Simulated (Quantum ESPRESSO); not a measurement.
# Energy of Sn along an even scaling of the cell

System: Sn (I4/mmm, 1 atom in the cell).
Method: Kohn-Sham DFT of a periodic cell, LDA, GBRV 1.5 LDA, no spin polarisation (Quantum ESPRESSO 7.5).

The 7 runs differ only in the geometry, by an even scaling of the cell at fixed fractional positions. The structure derives from a Materials Project entry.

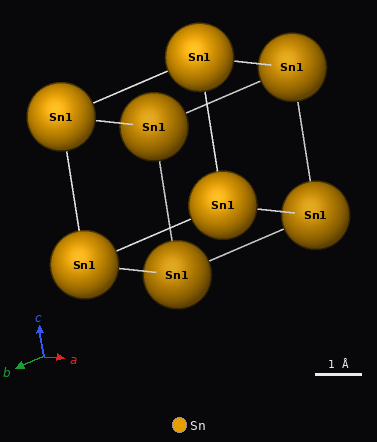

Figure 1. The structure of run 4 (spheres-only view of the cell of the calculation, seen at an oblique angle; atoms are numbered from 1 in the order of the input). An atom can appear more than once, as a periodic image.

### Input of run 4
```
&CONTROL
  calculation = 'scf'
  prefix = 'pwscf'
  outdir = './tmp'
  pseudo_dir = './pseudo'
  tstress = .true.
  disk_io = 'nowf'
/
&SYSTEM
  ibrav = 0
  nat = 1
  ntyp = 1
  ecutwfc = 68
  ecutrho = 544
  nbnd = 13
  occupations = 'smearing'
  smearing = 'fd'
  degauss = 0.00367493
/
&ELECTRONS
  conv_thr = 2d-10
  electron_maxstep = 120
  mixing_beta = 0.5
/
ATOMIC_SPECIES
Sn   118.7100 sn_lda_v1.4.uspp.F.UPF
CELL_PARAMETERS angstrom
  -2.0291894110    2.0291894110    1.6607599896
   2.0291894110   -2.0291894110    1.6607599896
   2.0291894110    2.0291894110   -1.6607599896
ATOMIC_POSITIONS crystal
Sn     0.0000000000    0.0000000000    0.0000000000
K_POINTS automatic
10 10 10 0 0 0
```

Command:
```bash
OMP_NUM_THREADS=1 mpirun -n 2 pw.x -nk 2 -in pw.in > pw.out
```

Run 3 differs from it as follows:
```diff
-  -2.0291894110    2.0291894110    1.6607599896
-   2.0291894110   -2.0291894110    1.6607599896
-   2.0291894110    2.0291894110   -1.6607599896
+  -2.0155702798    2.0155702798    1.6496136136
+   2.0155702798   -2.0155702798    1.6496136136
+   2.0155702798    2.0155702798   -1.6496136136
```

### Results, with one run withheld

| run | volume per atom (Å³) | free energy per atom, from the lowest run given (meV) | pressure (GPa) |
| --- | --- | --- | --- |
| 1 | 25.712 | 0.00 | −0.39 |
| 2 | 26.259 | 2.60 | −1.55 |
| 3 | 26.806 | ? | ? |
| 4 | 27.353 | 18.47 | −3.45 |
| 5 | 27.901 | 30.85 | −4.22 |
| 6 | 28.448 | 45.76 | −4.91 |
| 7 | 28.995 | 62.93 | −5.53 |

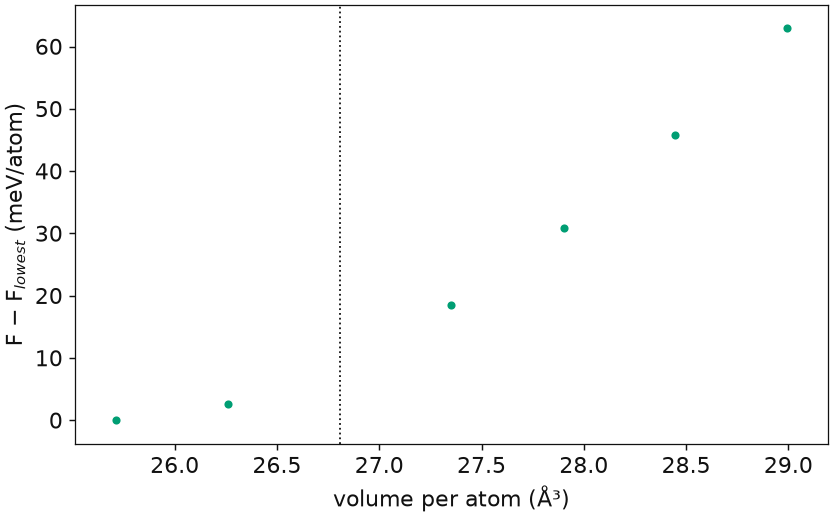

Figure 2. Free energy per atom of the runs given; the dotted line marks run 3.

Estimate the energy of run 3 from the others.

A cubic polynomial in V^(−2/3) (the Birch–Murnaghan form), fitted to the 6 runs given, misses them by at most 0.03 meV per atom. With x = V^(−2/3) − 0.11002 Å⁻², it reads F = 19.455 − 7702.6 x + 7.4618e+05 x² + 2.7799e+06 x³ (meV per atom). At run 3 it gives 8.91 meV per atom, and the run itself gives 8.91. The slope of the fit gives a pressure −dF/dV of −2.34 GPa there, and the run prints −2.56 GPa. The two needn't agree exactly: the fit is approximate, and the printed stress carries an error of its own. The fit has no minimum inside this range.

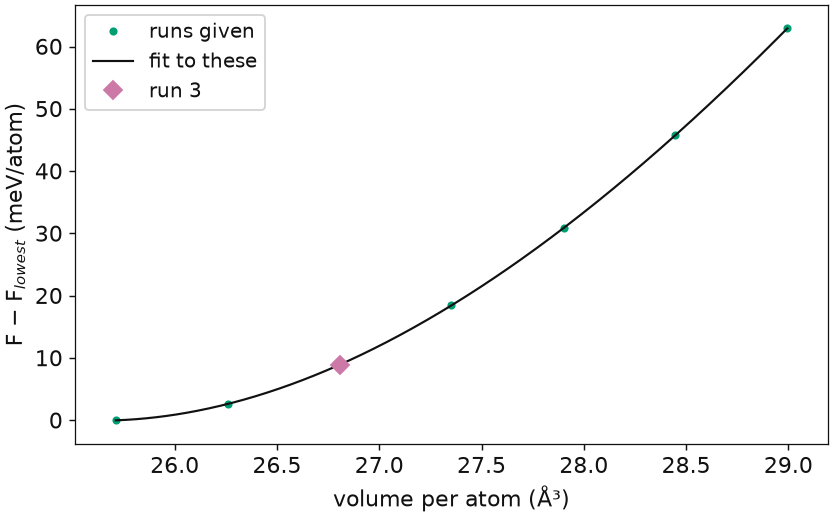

Figure 3. The fit and the withheld run.

### Some lines of the output (run 3)
```
[...]
     number of k points=   102  Fermi-Dirac smearing, width (Ry)=  0.0037
     total energy              =    -158.62064184 Ry
     total energy              =    -158.89871105 Ry
     total energy              =    -158.89990569 Ry
     total energy              =    -158.90030901 Ry
     total energy              =    -158.90042901 Ry
     total energy              =    -158.90042605 Ry
     total energy              =    -158.90042821 Ry
     total energy              =    -158.90042824 Ry
     the Fermi energy is    10.6514 ev
!    total energy              =    -158.90042824 Ry
     The total energy is F=E-TS. E is the sum of the following terms:
     Computing stress (Cartesian axis) and pressure
          total   stress  (Ry/bohr**3)                   (kbar)     P=      -25.57
```

Cost: 7 timed runs behind this (LDA single point) took 12 to 14 s of wall time each (median 13 s), on 2 MPI ranks of Intel Xeon 6975P-C (Granite Rapids). The hosts were shared with other jobs, which can slow a run.
